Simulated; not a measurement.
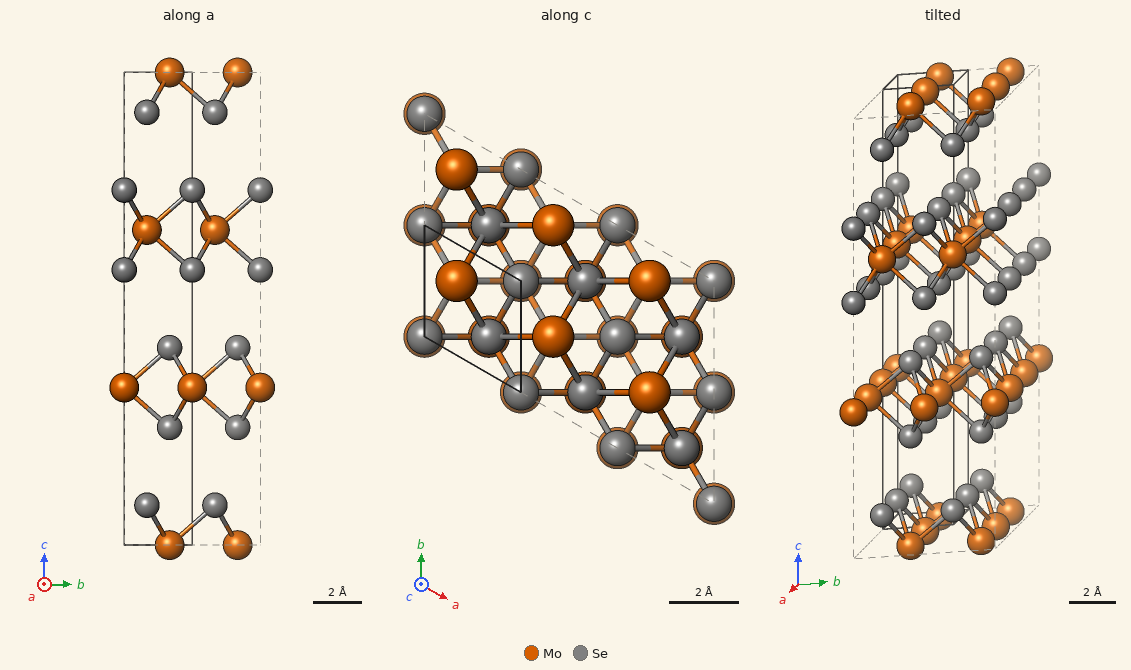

Shown here is a ball-and-stick view of the crystal, taken along the a axis, along the c axis and slightly off an axis. Shown are 3×2×1 repeats of the conventional unit cell, one of them outlined in solid lines. Cell: a = 3.272 Å, b = 3.272 Å, c = 19.696 Å, α = 90.00°, β = 90.00°, γ = 120.00°.

What is this?

- The formula is MoSe2.
- The lattice is rhombohedral (trigonal R) and the space group R3m (No. 160).
- It has 9 atoms to the cell (3 Mo, 6 Se).
- The coordination shell of Mo holds six Se in a trigonal prismatic arrangement at about 2.5 Å. The neighbours of Se are three Mo in a trigonal pyramidal arrangement at about 2.5 Å. Some metal-metal contacts may not be counted.
- The contacts within bonding distance build MoSe2 layers parallel to (001).

The initial geometry was a structure based on an entry of the Crystallography Open Database. Earlier steps of the study, as a rule a relaxation of our own, may have changed the cell and positions, so they can lie some per cent off the listed ones. The program was used for an electronic-structure calculation on it.

A run of the PBEsol single point behind this (3 atoms in its input) needed 36 s (wall time) on one thread of Intel Xeon Platinum 8259CL (Skylake/Cascade Lake), with a peak memory of 0.56 GiB. The host was shared, so the time is rough. The program was a development build.
